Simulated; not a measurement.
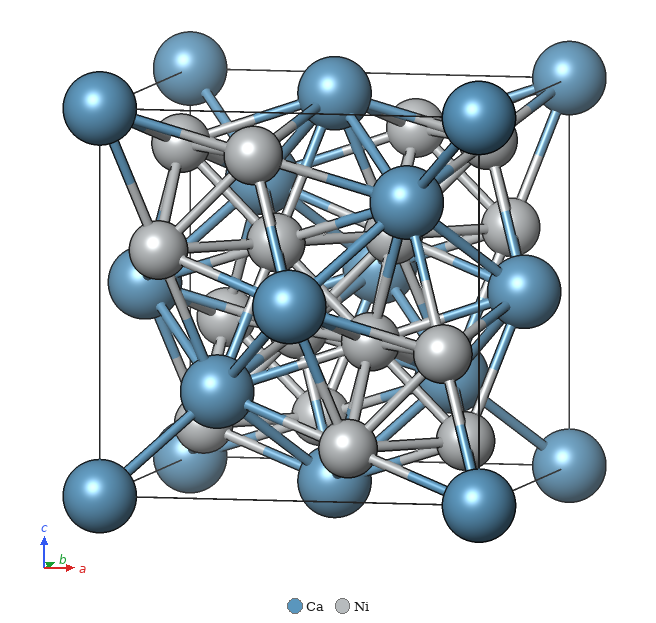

Ball-and-stick drawing of the structure, looking slightly off an axis. The lines enclose the conventional unit cell; boundary atoms appear with their images. Cell: a = 7.07 Å, b = 7.07 Å, c = 7.07 Å, α = 90.00°, β = 90.00°, γ = 90.00°.

The structure was taken from a structure listed in the Materials Project. Earlier steps of the study, as a rule a relaxation of our own, may have changed the cell and positions, so they can lie some per cent off the listed ones. It was run through an electronic-structure code as a DFT input.

**Characterise what is shown.**

The structure is one of CaNi2. The symmetry is that of Fd-3m (No. 227), on a face-centred cubic lattice. This arrangement goes by the name cubic Laves phase (C15, MgCu₂ type). It has 24 atoms to the cell (8 Ca, 16 Ni). Ca is linked to twelve Ni and four Ca (about 2.9 Å to Ni, 3.1 Å to Ca). Every Ni atom has six Ca and six Ni (about 2.9 Å to Ca, 2.5 Å to Ni) as neighbours. The bonds build a three-dimensional framework.

The calculation used DFT PBEsol, scalar-relativistic, plane waves, PAW, with a 420 eV plane-wave basis, k-points about 0.15 Å⁻¹ apart, Gaussian smearing of 0.1 eV, no spin polarisation (a spin-restricted run, not always the ground state).

**How large a gap does the method give, if there is one?**

No gap: in this calculation bands cross the Fermi level.

**What does a Bader analysis give?**

Ca +1.17 e; Ni -0.59 e.

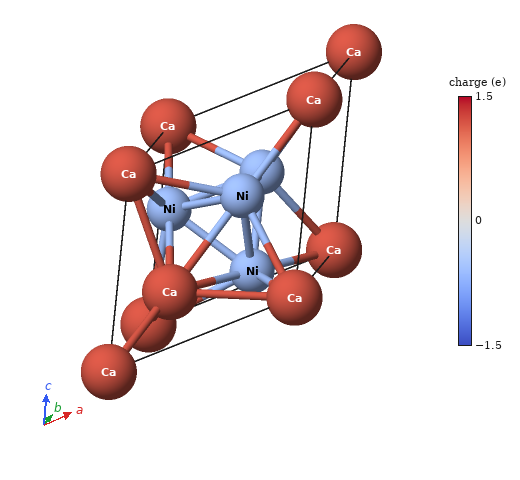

The atoms coloured by those charges. The run's cell of 6 atoms is drawn, so axes and origin can differ from the first picture.

**Is the structure in equilibrium?**

Yes. All forces vanish to within 0.01 eV/Å. The pressure is 0.0 GPa, close to zero.

A run of the PBEsol single point behind this (6 atoms in its input) took 45 s (wall time) on 2 threads of Arm Neoverse V2, with a peak memory of 0.63 GiB. Launch command: `dft run input.yaml --threads 2 --pin off --max-ram 5120MiB --backend cpu --events-out ev --progress --plain --runs-dir out`. The host was shared with other jobs. The program was a development build.
